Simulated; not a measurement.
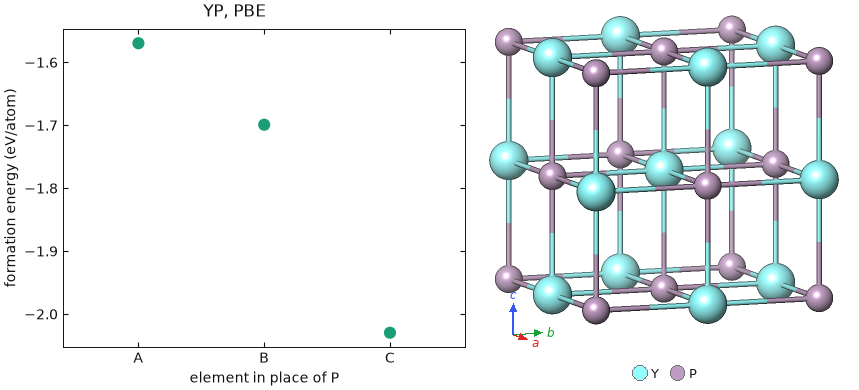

Plotted: formation energies of the crystals made by putting other elements on the sites of P for YP, space group Fm-3m (No. 225). The labels are replaced by letters. In alphabetical order the cases are: As; N; S. The conventional cell is drawn beside the plot.

Starting cell:
```cif
data_structure
_symmetry_space_group_name_H-M 'P 1'
_symmetry_Int_Tables_number 1
_cell_length_a 4.0094
_cell_length_b 4.0094
_cell_length_c 4.0094
_cell_angle_alpha 60.000
_cell_angle_beta 60.000
_cell_angle_gamma 60.000
_cell_volume 45.58
loop_
_atom_site_label
_atom_site_type_symbol
_atom_site_fract_x
_atom_site_fract_y
_atom_site_fract_z
_atom_site_occupancy
Y1 Y 0.50000 0.50000 0.50000 1
P1 P 0.00000 0.00000 0.00000 1
```

Method: elements put in turn on all sites of one element of the given relaxed cell, each crystal relaxed again keeping its symmetry; energy over elements is per atom, over the elements' standard states; plane waves with PAW datasets, Γ-centred k mesh; energies extrapolated to zero smearing. Level: PBE, no spin polarisation.

```json
{"setting": "wave cutoff", "value": "420 eV"}
```

Which letter stands for which element in place of P?

A: As (−1.57 eV/atom); B: N (−1.70 eV/atom); C: S (−2.03 eV/atom).

Caveats: a crossing between the sampled k points may be missed; no spin polarisation, a magnetic state may lie lower; odd electron count without spin.

Cost: 4 timed runs behind this (PBE cell relaxation; inputs of 2 atoms) took 6.3 to 18 s of wall time each, on one thread of Arm Neoverse V1 (where recorded). Some hosts were shared, so the times are rough. The program was a development build.
